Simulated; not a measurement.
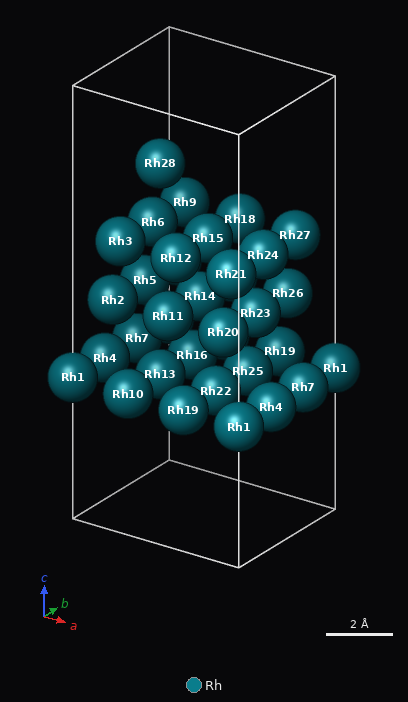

Figure 1. The structure as given in the input (spheres-only view of the cell of the calculation, with the vacuum cut short, seen slightly off an axis; atoms are numbered from 1 in the order of the input). An atom can appear more than once, as a periodic image.

Geometry relaxation, with input and output: Rh (part 1 of 4)

System: Rh (slab, 28 atoms in the cell).
Method: DFT PBE, scalar-relativistic, plane waves, PAW, no spin polarisation.

The structure derives from an entry of the Crystallography Open Database. The input holds or restrains some coordinates. It belongs to a series of runs on one base structure; here: island of 1 atoms. Figures and captions count atoms from 1; the log counts them from 0 in places.

The input:
```yaml
crystal:
  lattice:
    - [8.1246103688, 0.0, 0.0]
    - [-4.0623051844, 7.0361189752, 0.0]
    - [0.0, 0.0, 18.6337165875]
  atoms:
    - { symbol: Rh, position: [0.0, 0.0, 0.0804992387] }
    - { symbol: Rh, position: [0.1111111111, 0.2222222222, 0.1991679355] }
    - { symbol: Rh, position: [0.2222222222, 0.1111111111, 0.3178366322] }
    - { symbol: Rh, position: [0.0, 0.3333333333, 0.0804992387] }
    - { symbol: Rh, position: [0.1111111111, 0.5555555556, 0.1991679355] }
    - { symbol: Rh, position: [0.2222222222, 0.4444444444, 0.3178366322] }
    - { symbol: Rh, position: [0.0, 0.6666666667, 0.0804992387] }
    - { symbol: Rh, position: [0.1111111111, 0.8888888889, 0.1991679355] }
    - { symbol: Rh, position: [0.2222222222, 0.7777777778, 0.3178366322] }
    - { symbol: Rh, position: [0.3333333333, 0.0, 0.0804992387] }
    - { symbol: Rh, position: [0.4444444444, 0.2222222222, 0.1991679355] }
    - { symbol: Rh, position: [0.5555555556, 0.1111111111, 0.3178366322] }
    - { symbol: Rh, position: [0.3333333333, 0.3333333333, 0.0804992387] }
    - { symbol: Rh, position: [0.4444444444, 0.5555555556, 0.1991679355] }
    - { symbol: Rh, position: [0.5555555556, 0.4444444444, 0.3178366322] }
    - { symbol: Rh, position: [0.3333333333, 0.6666666667, 0.0804992387] }
    - { symbol: Rh, position: [0.4444444444, 0.8888888889, 0.1991679355] }
    - { symbol: Rh, position: [0.5555555556, 0.7777777778, 0.3178366322] }
    - { symbol: Rh, position: [0.6666666667, 0.0, 0.0804992387] }
    - { symbol: Rh, position: [0.7777777778, 0.2222222222, 0.1991679355] }
    - { symbol: Rh, position: [0.8888888889, 0.1111111111, 0.3178366322] }
    - { symbol: Rh, position: [0.6666666667, 0.3333333333, 0.0804992387] }
    - { symbol: Rh, position: [0.7777777778, 0.5555555556, 0.1991679355] }
    - { symbol: Rh, position: [0.8888888889, 0.4444444444, 0.3178366322] }
    - { symbol: Rh, position: [0.6666666667, 0.6666666667, 0.0804992387] }
    - { symbol: Rh, position: [0.7777777778, 0.8888888889, 0.1991679355] }
    - { symbol: Rh, position: [0.8888888889, 0.7777777778, 0.3178366322] }
    - { symbol: Rh, position: [0.3333333333, 0.3333333333, 0.4365053289] }
basis:
  ecutwfc: 420
kpoints:
  mp_grid: { grid: [4, 4, 1] }
hamiltonian:
  xc: pbe
scf:
  occupations: { method: gaussian, width: 0.1 }
output:
  forces: true
  eigenvalues: true
  populations: true
  write_density: true
  write_potential: true
  elf: true
  volumetric_format: npy
relax:
  adjacent_minimum: "off"
  f_tol: 0.02
  max_steps: 45
  constraints: [{ sites: [0, 3, 6, 9, 12, 15, 18, 21, 24] }]
efield:
  axis: 3
  dipole_correction: true
  ramp_width: 0.04
```

Run on 8 threads of Arm Neoverse N1, 60 GiB of memory available, shared host.

Launch command:
```bash
dft run input.yaml --threads 8 --pin off --max-ram 18432MiB --backend cpu --events-out ev --progress --plain --runs-dir out
```

What the program printed:
```
Engine: dft, aarch64-unknown-linux-gnu
Pseudopotentials: kind: paw
Pseudopotential: Rh, paw, valence charge 17, recommended cutoff 420 eV (normal), Rh.paw
Functional definition: PBE
  parameter kappa = 0.804
  parameter beta = 0.06672455060314922
  exchange = pbe_x(kappa = kappa, mu = beta*pi^2/3)
  correlation = pbe_c(beta = beta)
Crystal: 28 atoms, lattice volume = 1065.210 Å³
Basis set: ecut = 420 eV, 20853 PW (Γ), exchange–correlation on 120×120×250 points (8 copies of the dense FFT grid, shifted against one another)
Bands: 286, of which v1, the nominal top of the filled ones, is band 238 counted from 1 (237 counted from 0)
Symmetry: 6 space group operations
Space group: P3m1 (ITA 156), of the structure as read, at distance tolerance 1.0e-4 Å
k-points: 4 of 16 (time reversal used)
Non-local potential: Rh, projectors of the file, l = 0: 3, l = 1: 2, l = 2: 2, l = 3: 1
PAW form: soft (Blöchl's): semilocal exchange-correlation on the pseudo side does not see the compensation charge
PAW one-centre angular grid: Rh, 590 points (default); XC on 64 Gauss nodes
Initial density: superposition of atomic densities (neutral atoms: chi_scale 0, normalization atom), corrected by the library's trained network
Initial wavefunctions: pseudopotential atomic-orbital guess
Functional: x = pbe(κ = 0.804, μ = 0.2195149727645171), c = pbe(β = 0.06672455060314922)
SCF iter   1: F=—  HF=-179264.364573 eV  |F-HF|=—  |Δ(HF+E_count)|=         —  Δρ=8.84e-3  dr2=1.87e0  ethr=1.77e-3  p=0.225 e·Å  D=3.82e-2 V/Å  ΔV_dip=-0.71 eV  dr2_dipole=3.35e-1  V_vac-E_F(+/−)=4.29/5.00 eV  ⟨swp⟩=7.5  Hψ=4746  notcnv=0  defer=41
efield: sawtooth ramp at fractional position 0.7385 (placed from the atoms, in the widest stretch of the axis that holds none; the zero of the levels goes with the place), width 0.0400; the density the first Hamiltonian is built on has a dipole p = 0.225 e·Å; the dipole correction subtracts the counter field D = 3.82e-2 V/Å, which shifts the + side's vacuum level by -0.71 eV against the − side's; the planar-averaged density in the ramp window peaks in size at 2.6e-4 e/Å³
preconditioner: auto → LDOS  [metal: Δε(μ)=0.024 eV  Ē_g=4.899 eV  σ=0.100 eV  W_gap=0.13  n_scr=224 (ndim 8)  ℏωp=18.1 eV  f_vac=0.553  D(μ)=49.29/eV (n_scr^D=436)  β→1.0]
SCF iter   2: F=—  HF=-179264.323948 eV  |F-HF|=—  |Δ(HF+E_count)|=   4.06e-2  Δρ=4.32e-3  dr2=1.08e-1  ethr=3.94e-4  p=0.206 e·Å  D=3.50e-2 V/Å  ΔV_dip=-0.65 eV  dr2_dipole=1.17e-2  V_vac-E_F(+/−)=4.46/5.11 eV  ⟨swp⟩=2.0  Hψ=1330  notcnv=0  defer=75
SCF iter   3: F=—  HF=-179264.320075 eV  |F-HF|=—  |Δ(HF+E_count)|=   3.87e-3  Δρ=1.87e-3  dr2=5.45e-2  ethr=2.26e-5  p=0.210 e·Å  D=3.56e-2 V/Å  ΔV_dip=-0.66 eV  dr2_dipole=1.92e-4  V_vac-E_F(+/−)=4.47/5.13 eV  ⟨swp⟩=2.0  Hψ=1566  notcnv=0  defer=75
SCF iter   4: F=—  HF=-179264.318074 eV  |F-HF|=—  |Δ(HF+E_count)|=   2.00e-3  Δρ=5.46e-4  dr2=6.88e-3  ethr=1.15e-5  p=0.208 e·Å  D=3.54e-2 V/Å  ΔV_dip=-0.66 eV  dr2_dipole=1.18e-4  V_vac-E_F(+/−)=4.47/5.13 eV  ⟨swp⟩=1.0  Hψ=1054  notcnv=0  defer=75
SCF iter   5: F=—  HF=-179264.318360 eV  |F-HF|=—  |Δ(HF+E_count)|=   2.86e-4  Δρ=1.91e-4  dr2=5.92e-4  ethr=1.45e-6  p=0.209 e·Å  D=3.54e-2 V/Å  ΔV_dip=-0.66 eV  dr2_dipole=8.62e-5  V_vac-E_F(+/−)=4.47/5.13 eV  ⟨swp⟩=2.0  Hψ=1499  notcnv=0  defer=75
SCF iter   6: F=—  HF=-179264.318353 eV  |F-HF|=—  |Δ(HF+E_count)|=   6.86e-6  Δρ=5.04e-5  dr2=3.99e-5  ethr=1.24e-7  p=0.209 e·Å  D=3.54e-2 V/Å  ΔV_dip=-0.66 eV  dr2_dipole=1.63e-6  V_vac-E_F(+/−)=4.47/5.13 eV  ⟨swp⟩=2.0  Hψ=1560  notcnv=0  defer=75
SCF iter   7: F=-179264.318367 eV  HF=-179264.318366 eV  |F-HF|=1.95e-6  |Δ(HF+E_count)|=   1.28e-5  Δρ=2.03e-5  dr2=7.50e-6  ethr=2.10e-9  p=0.209 e·Å  D=3.55e-2 V/Å  ΔV_dip=-0.66 eV  dr2_dipole=3.33e-7  V_vac-E_F(+/−)=4.47/5.13 eV  ⟨swp⟩=23.8  Hψ=11439  notcnv=0
WARN: efield: at this solve's end the planar-averaged density reaches 1.29e-5 e/Å³ inside the ramp window [0.6848, 0.8322] (bound 1e-5 e/Å³); the window's nearer edge stands 4.63 Å from this solve's nearest atom along the axis. Its work functions, free energy, forces, stress, dipole, levels and responses can be off, and this figure does not tell by how much. A short vacuum, a low `basis.ecutwfc` or `basis.ecutrho_ratio` and negative occupations (`scf.occupations.method`) can put density there. See the manual's quickstart, § The vacuum guard
SCF 1 converged in 7 iterations: F = -179264.318367 eV  dr2 = 7.50e-6
  greatest PAW one-centre occupation: 1.000 electrons in one spin orbital (limit 2), on the Rh atom at site 13 (counted from 0), in its partial waves of l = 0
relax step   1: F+E_penalty+E_count = -179264.31836750 eV  Δ(F+E_penalty+E_count) = +0.000e0 eV  max|allowed force component| = 2.328e0 eV/Å  Δτ_max = 0.0000 Å  (7 SCF iters, dr2 threshold 1.00e-5 eV, accepted)
Initial density: handed on by an earlier stage of this run
Initial wavefunctions: those handed on with the density
SCF iter   1: F=—  HF=-179264.962665 eV  |F-HF|=—  |Δ(HF+E_count)|=         —  Δρ=2.08e-2  dr2=1.72e1  ethr=3.10e-3  p=0.209 e·Å  D=3.55e-2 V/Å  ΔV_dip=-0.66 eV  dr2_dipole=4.90e0  V_vac-E_F(+/−)=4.44/5.10 eV  ⟨swp⟩=4.0  Hψ=2137  notcnv=0  defer=87
efield: sawtooth ramp at fractional position 0.7333 (placed anew in the vacuum of the place that an earlier solve handed on: the zero of the levels moves with the ramp), width 0.0400; the density the first Hamiltonian is built on has a dipole p = 0.209 e·Å; the dipole correction subtracts the counter field D = 3.55e-2 V/Å, which shifts the + side's vacuum level by -0.66 eV against the − side's; the planar-averaged density in the ramp window peaks in size at 6.9e-6 e/Å³
preconditioner: auto → LDOS  [metal: Δε(μ)=0.020 eV  Ē_g=4.956 eV  σ=0.100 eV  W_gap=0.11  n_scr=224 (ndim 8)  ℏωp=18.1 eV  f_vac=0.557  D(μ)=57.13/eV (n_scr^D=540)  β→1.0]
SCF iter   2: F=—  HF=-179264.610830 eV  |F-HF|=—  |Δ(HF+E_count)|=   3.52e-1  Δρ=9.42e-3  dr2=8.58e-1  ethr=3.10e-3  p=0.230 e·Å  D=3.91e-2 V/Å  ΔV_dip=-0.73 eV  dr2_dipole=6.26e-2  V_vac-E_F(+/−)=4.39/5.12 eV  ⟨swp⟩=2.0  Hψ=1345  notcnv=0  defer=89
SCF iter   3: F=—  HF=-179264.680434 eV  |F-HF|=—  |Δ(HF+E_count)|=   6.96e-2  Δρ=5.62e-3  dr2=4.92e-1  ethr=1.80e-4  p=0.214 e·Å  D=3.64e-2 V/Å  ΔV_dip=-0.68 eV  dr2_dipole=4.80e-2  V_vac-E_F(+/−)=4.45/5.13 eV  ⟨swp⟩=2.2  Hψ=1999  notcnv=0  defer=91
SCF iter   4: F=—  HF=-179264.695885 eV  |F-HF|=—  |Δ(HF+E_count)|=   1.55e-2  Δρ=2.45e-3  dr2=1.38e-1  ethr=1.03e-4  p=0.214 e·Å  D=3.63e-2 V/Å  ΔV_dip=-0.68 eV  dr2_dipole=1.10e-2  V_vac-E_F(+/−)=4.45/5.13 eV  ⟨swp⟩=1.8  Hψ=1129  notcnv=0  defer=91
SCF iter   5: F=—  HF=-179264.722734 eV  |F-HF|=—  |Δ(HF+E_count)|=   2.68e-2  Δρ=9.32e-4  dr2=2.12e-2  ethr=2.90e-5  p=0.209 e·Å  D=3.55e-2 V/Å  ΔV_dip=-0.66 eV  dr2_dipole=3.71e-3  V_vac-E_F(+/−)=4.46/5.13 eV  ⟨swp⟩=2.0  Hψ=1282  notcnv=0  defer=91
SCF iter   6: F=—  HF=-179264.721903 eV  |F-HF|=—  |Δ(HF+E_count)|=   8.31e-4  Δρ=3.50e-4  dr2=2.71e-3  ethr=4.45e-6  p=0.209 e·Å  D=3.55e-2 V/Å  ΔV_dip=-0.66 eV  dr2_dipole=1.55e-4  V_vac-E_F(+/−)=4.47/5.13 eV  ⟨swp⟩=2.0  Hψ=1652  notcnv=0  defer=91
SCF iter   7: F=—  HF=-179264.722080 eV  |F-HF|=—  |Δ(HF+E_count)|=   1.77e-4  Δρ=8.17e-5  dr2=1.33e-4  ethr=5.69e-7  p=0.209 e·Å  D=3.55e-2 V/Å  ΔV_dip=-0.66 eV  dr2_dipole=1.96e-5  V_vac-E_F(+/−)=4.47/5.13 eV  ⟨swp⟩=1.8  Hψ=1410  notcnv=0  defer=91
SCF iter   8: F=—  HF=-179264.722153 eV  |F-HF|=—  |Δ(HF+E_count)|=   7.32e-5  Δρ=5.29e-5  dr2=1.23e-4  ethr=2.79e-8  p=0.209 e·Å  D=3.55e-2 V/Å  ΔV_dip=-0.66 eV  dr2_dipole=2.83e-5  V_vac-E_F(+/−)=4.47/5.13 eV  ⟨swp⟩=2.0  Hψ=1589  notcnv=0  defer=91
SCF iter   9: F=-179264.722144 eV  HF=-179264.722153 eV  |F-HF|=8.60e-6  |Δ(HF+E_count)|=   4.56e-7  Δρ=2.03e-5  dr2=1.22e-5  ethr=2.10e-8  p=0.209 e·Å  D=3.55e-2 V/Å  ΔV_dip=-0.66 eV  dr2_dipole=2.38e-6  V_vac-E_F(+/−)=4.47/5.13 eV  ⟨swp⟩=20.5  Hψ=11074  notcnv=0
SCF 2 converged in 9 iterations: F = -179264.722144 eV  dr2 = 1.22e-5
[... from here on the iterations of each SCF are left out, up to the last one ...]
relax step   2: F+E_penalty+E_count = -179264.72214410 eV  Δ(F+E_penalty+E_count) = -4.038e-1 eV  max|allowed force component| = 7.360e-1 eV/Å  Δτ_max = 0.1949 Å  (9 SCF iters, dr2 threshold 1.00e-4 eV, accepted)
[... from here on the SCF iterations and repeated set-up lines of each step are left out, up to the last step ...]
SCF 3 converged in 9 iterations: F = -179264.864358 eV  dr2 = 7.86e-6
relax step   3: F+E_penalty+E_count = -179264.86435788 eV  Δ(F+E_penalty+E_count) = -1.422e-1 eV  max|allowed force component| = 1.531e-1 eV/Å  Δτ_max = 0.1791 Å  (9 SCF iters, dr2 threshold 3.39e-5 eV, accepted)
SCF 4 converged in 8 iterations: F = -179264.886446 eV  dr2 = 4.92e-7
relax step   4: F+E_penalty+E_count = -179264.88644585 eV  Δ(F+E_penalty+E_count) = -2.209e-2 eV  max|allowed force component| = 8.746e-2 eV/Å  Δτ_max = 0.0390 Å  (8 SCF iters, dr2 threshold 1.47e-6 eV, accepted)
SCF 5 converged in 8 iterations: F = -179264.889929 eV  dr2 = 1.68e-7
relax step   5: F+E_penalty+E_count = -179264.88992935 eV  Δ(F+E_penalty+E_count) = -3.484e-3 eV  max|allowed force component| = 3.528e-2 eV/Å  Δτ_max = 0.0189 Å  (8 SCF iters, dr2 threshold 4.78e-7 eV, accepted)
SCF 6 converged in 9 iterations: F = -179264.890551 eV  dr2 = 2.31e-8
relax step   6: F+E_penalty+E_count = -179264.89055139 eV  Δ(F+E_penalty+E_count) = -6.220e-4 eV  max|allowed force component| = 2.200e-2 eV/Å  Δτ_max = 0.0187 Å  (9 SCF iters, accepted)
SCF iter   1: F=—  HF=-179264.890794 eV  |F-HF|=—  |Δ(HF+E_count)|=         —  Δρ=4.62e-4  dr2=5.69e-3  ethr=2.45e-5  p=0.192 e·Å  D=3.26e-2 V/Å  ΔV_dip=-0.61 eV  dr2_dipole=9.00e-4  V_vac-E_F(+/−)=4.50/5.11 eV  ⟨swp⟩=1.2  Hψ=1373  notcnv=0  defer=28
efield: sawtooth ramp at fractional position 0.7285 (handed on by an earlier solve), width 0.0400; the density the first Hamiltonian is built on has a dipole p = 0.192 e·Å; the dipole correction subtracts the counter field D = 3.26e-2 V/Å, which shifts the + side's vacuum level by -0.61 eV against the − side's; the planar-averaged density in the ramp window peaks in size at 6.0e-6 e/Å³
preconditioner: auto → LDOS  [metal: Δε(μ)=0.010 eV  Ē_g=5.023 eV  σ=0.100 eV  W_gap=0.06  n_scr=224 (ndim 8)  ℏωp=18.1 eV  f_vac=0.563  D(μ)=49.92/eV (n_scr^D=460)  β→1.0]
SCF iter   2: F=—  HF=-179264.890430 eV  |F-HF|=—  |Δ(HF+E_count)|=   3.64e-4  Δρ=1.58e-4  dr2=1.79e-4  ethr=1.19e-6  p=0.192 e·Å  D=3.27e-2 V/Å  ΔV_dip=-0.61 eV  dr2_dipole=6.83e-6  V_vac-E_F(+/−)=4.50/5.10 eV  ⟨swp⟩=1.0  Hψ=1316  notcnv=0  defer=47
SCF iter   3: F=—  HF=-179264.890694 eV  |F-HF|=—  |Δ(HF+E_count)|=   2.64e-4  Δρ=1.43e-4  dr2=3.01e-4  ethr=3.76e-8  p=0.193 e·Å  D=3.27e-2 V/Å  ΔV_dip=-0.61 eV  dr2_dipole=3.49e-5  V_vac-E_F(+/−)=4.50/5.11 eV  ⟨swp⟩=3.0  Hψ=2404  notcnv=0  defer=47
SCF iter   4: F=—  HF=-179264.890667 eV  |F-HF|=—  |Δ(HF+E_count)|=   2.67e-5  Δρ=3.34e-5  dr2=2.39e-5  ethr=3.76e-8  p=0.193 e·Å  D=3.27e-2 V/Å  ΔV_dip=-0.61 eV  dr2_dipole=1.80e-6  V_vac-E_F(+/−)=4.50/5.10 eV  ⟨swp⟩=2.0  Hψ=1901  notcnv=0  defer=47
SCF iter   5: F=—  HF=-179264.890796 eV  |F-HF|=—  |Δ(HF+E_count)|=   1.29e-4  Δρ=1.54e-5  dr2=4.06e-6  ethr=5.03e-9  p=0.193 e·Å  D=3.27e-2 V/Å  ΔV_dip=-0.61 eV  dr2_dipole=4.07e-9  V_vac-E_F(+/−)=4.49/5.11 eV  ⟨swp⟩=2.0  Hψ=1567  notcnv=0  defer=47
SCF iter   6: F=—  HF=-179264.890798 eV  |F-HF|=—  |Δ(HF+E_count)|=   1.10e-6  Δρ=5.28e-6  dr2=5.61e-7  ethr=8.52e-10  p=0.193 e·Å  D=3.27e-2 V/Å  ΔV_dip=-0.61 eV  dr2_dipole=1.25e-9  V_vac-E_F(+/−)=4.49/5.11 eV  ⟨swp⟩=3.2  Hψ=2003  notcnv=0  defer=47
SCF iter   7: F=-179264.890798 eV  HF=-179264.890798 eV  |F-HF|=4.54e-7  |Δ(HF+E_count)|=   3.58e-7  Δρ=2.33e-6  dr2=8.34e-8  ethr=2.10e-11  p=0.193 e·Å  D=3.28e-2 V/Å  ΔV_dip=-0.61 eV  dr2_dipole=1.44e-9  V_vac-E_F(+/−)=4.49/5.11 eV  ⟨swp⟩=17.0  Hψ=9101  notcnv=0
SCF 7 converged in 7 iterations: F = -179264.890798 eV  dr2 = 8.34e-8
relax step   7: F+E_penalty+E_count = -179264.89079839 eV  Δ(F+E_penalty+E_count) = -2.470e-4 eV  max|allowed force component| = 1.053e-2 eV/Å  Δτ_max = 0.0054 Å  (7 SCF iters, accepted)
```

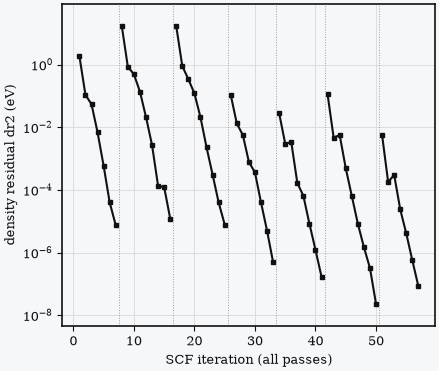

Figure 2. Convergence of the self-consistent field: density residual dr2 against the SCF iteration. The dotted lines part the SCF passes of the relaxation: geometry steps, rejected trials and re-solves on a re-selected basis. The 7 passes take 7 to 9 iterations each, 57 in all.

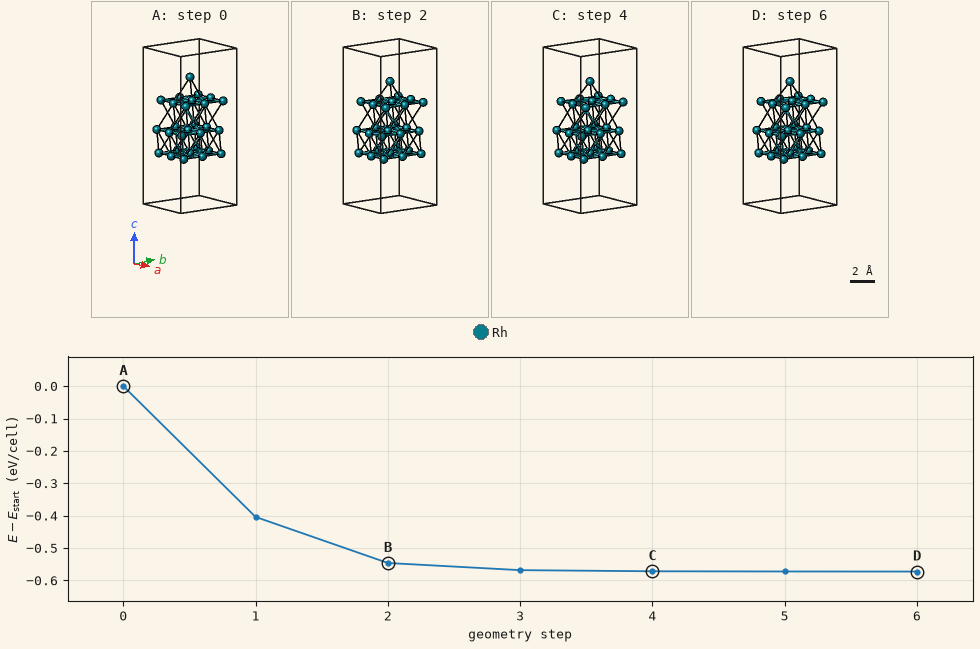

Figure 3. Frames of the restrained relaxation (ball-and-stick view of the cell of the calculation, with the vacuum cut short (origin shifted), seen slightly off an axis) above the curves, on which the letters mark them (the first geometry is step 0 here and step 1 in the log).

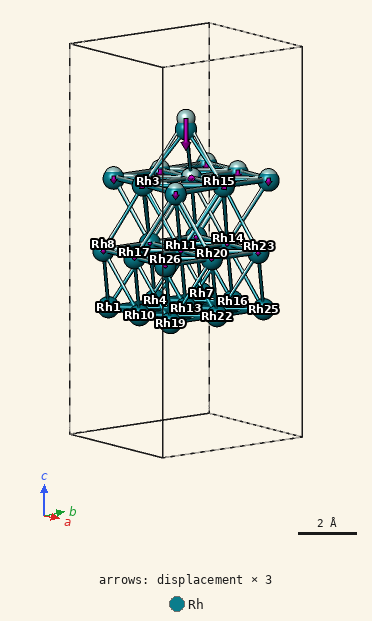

Figure 4. Start (faint) and end (solid) with the displacements as pink arrows, magnified 3 times (ball-and-stick view of the cell of the calculation, with the vacuum cut short (origin shifted), seen slightly off an axis). After 6 geometry steps the energy has fallen by 0.572 eV per cell of the calculation. The largest force component left free by the constraints goes from 2.3 to 0.011 eV/Å. The largest move is that of Rh28, 0.39 Å. The cell doesn't change. Distances before and after: Rh15–Rh28 2.708 → 2.494 Å, Rh3–Rh15 2.708 → 2.828 Å, Rh15–Rh24 2.708 → 2.649 Å, Rh11–Rh13 2.708 → 2.663 Å. Among the angles that change: Rh3–Rh28–Rh6 60.0° → 69.1°. (Atoms are counted from 1 in the order of the input.)

Cost: the PBE relaxation behind this (28 atoms in its input) took 5 min (wall time) on 8 threads of Arm Neoverse N1. The machine was shared, so the time is rough. The program was a development build.
